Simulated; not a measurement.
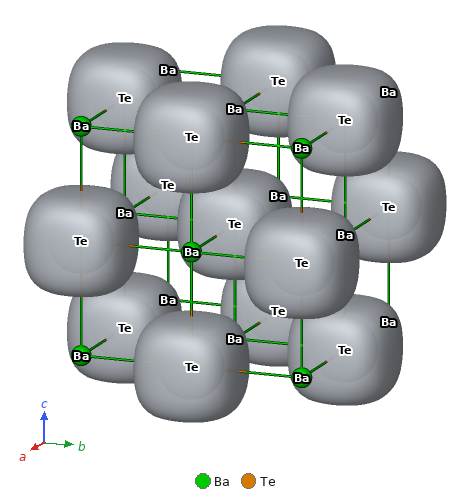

The picture shows: BaTe. Isosurface of the electron localisation function at 0.55 (grey), seen slightly off an axis. Core shells and regions of very low density are left out. Sticks mark near contacts.

Space group Fm-3m; a cell that goes back to a database of computed crystals (as listed there, or changed since), not necessarily the ambient phase; started from the database_225 prototype, which need not be the ambient phase.

Computed with DFT PBE, scalar-relativistic, plane waves, PAW.

In a PAW calculation such maps are meaningful between the atoms, not at the nuclei.

**Where are the electrons localised?**

The surface consists of four regions wrapped around Te (the valence shell of each), counted in one cell of 8 atoms. Regions shared between cells count once. Profiles from the grid: Ba–Te (3.53 Å): the ELF peaks at about 0.70 in the valence shell of Te, 1.3 Å from its nucleus, and drops to about 0.15 between the two atoms (no shared electron pair shows on this line).

**Metal or insulator at this level of theory?**

It is gapped, with a Kohn–Sham gap of 1.7 eV on the k-point mesh, an upper bound to the gap of this method.

Run time: the PBE cell relaxation behind this (2 atoms in its input) took 11 s (wall time) on one thread of Arm Neoverse V2, with a peak memory of 0.38 GiB. Launch command: `dft run input.yaml --threads 1 --pin off --max-ram 2560MiB --backend cpu --events-out ev --progress --plain --runs-dir out`. The host was shared, and the program was a development build.
